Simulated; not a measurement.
```
Mo N
1.0
     2.88057    0.00000    0.00000
    -1.44029    2.49465    0.00000
     0.00000    0.00000   14.97250
Mo N
6 3
Direct
  0.00000 0.00000 0.24283
  0.66667 0.33333 0.57617
  0.33333 0.66667 0.90950
  0.66667 0.33333 0.09050
  0.33333 0.66667 0.42383
  0.00000 0.00000 0.75717
  0.00000 0.00000 0.00000
  0.66667 0.33333 0.33333
  0.33333 0.66667 0.66667
```

Space group R-3m; a cell that goes back to a database of computed crystals (as listed there, or changed since), not necessarily the ambient phase; computed without spin polarisation.

All numbers below come from DFT r2SCAN, scalar-relativistic, plane waves, PAW.

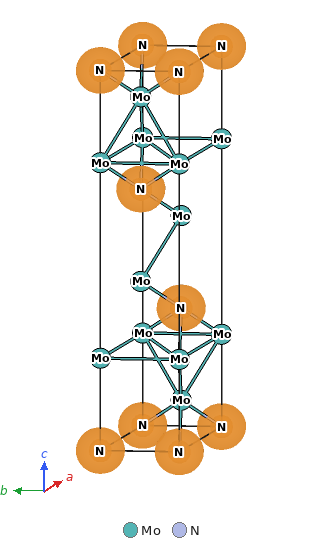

Mo2N. Isosurface of the ELF at 0.65 (orange), seen at an oblique angle. Only the valence region is drawn (cores and ρ < 0.01 e/Å³ removed). Sticks mark near contacts.

Core electrons are frozen (PAW), and the valence fields are smoothed inside the atomic spheres.

**Describe the localisation domains.**

The surface consists of three regions wrapped around N (the valence shell of each), counted in one cell of 9 atoms. Any copies at cell faces, edges or corners count once.

Values along some short contacts:
Mo–N (2.15 Å): the ELF peaks at about 0.80 in the valence shell of N, 0.6 Å from its nucleus, and is about 0.20 at the midpoint. Mo–Mo (2.82 Å): the ELF is about 0.35 at the midpoint.

Timing: a run of the r2SCAN cell relaxation behind this (3 atoms in its input) needed 4.1 min on one thread of Intel Xeon Platinum 8259CL (Skylake/Cascade Lake), with a peak memory of 0.9 GiB. Launch command: `dft run input.yaml --threads 1 --pin off --max-ram 2560MiB --backend cpu --events-out ev --progress --plain --runs-dir out`. The host was shared, and the program was a development build.
